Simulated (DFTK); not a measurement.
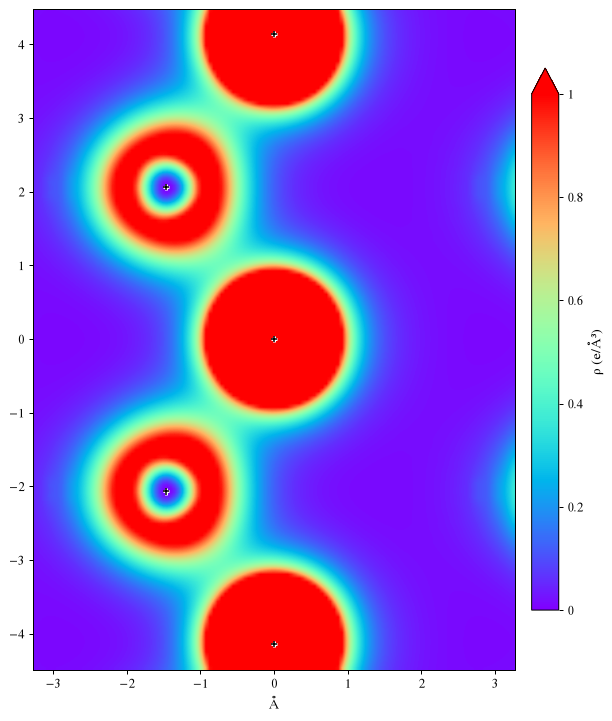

The valence pseudo-density on a plane through atoms (crosses mark nuclei in the plane).

Level of theory: DFTK, Kohn-Sham DFT of a periodic cell, PBE, dojo.nc.sr.PBE.v0_4_1.standard.upf.

Candidates:
A. HgS, a = 5.85 Å, b = 5.85 Å, c = 5.85 Å, α = 90.00°, β = 90.00°, γ = 90.00°. Space group F-43m; computed pressure about 4 GPa in this cell.
B. Fe, a = 2.31 Å, b = 2.31 Å, c = 23.80 Å, α = 90.00°, β = 90.00°, γ = 90.00°. Spin-polarised.
C. SnS, a = 6.53 Å, b = 6.53 Å, c = 6.53 Å, α = 90.00°, β = 90.00°, γ = 90.00°. Space group F-43m; a cell that goes back to a database of computed crystals (as listed there, or changed since), not necessarily the ambient phase.

> Which candidate gave the map?

Candidate A: HgS on the (101) plane of the conventional cell, which holds Hg and S. Hg–S (2.53 Å): ρ is about 0.47 e/Å³ halfway.

Time and hardware: 3 timed runs behind this (PBE single point) needed 3 to 25 min of wall time each, on one thread of various AMD EPYC and Intel Xeon processors. Launch command: `julia --threads=1 run.jl`. The hosts were shared with other jobs, which can slow a run.
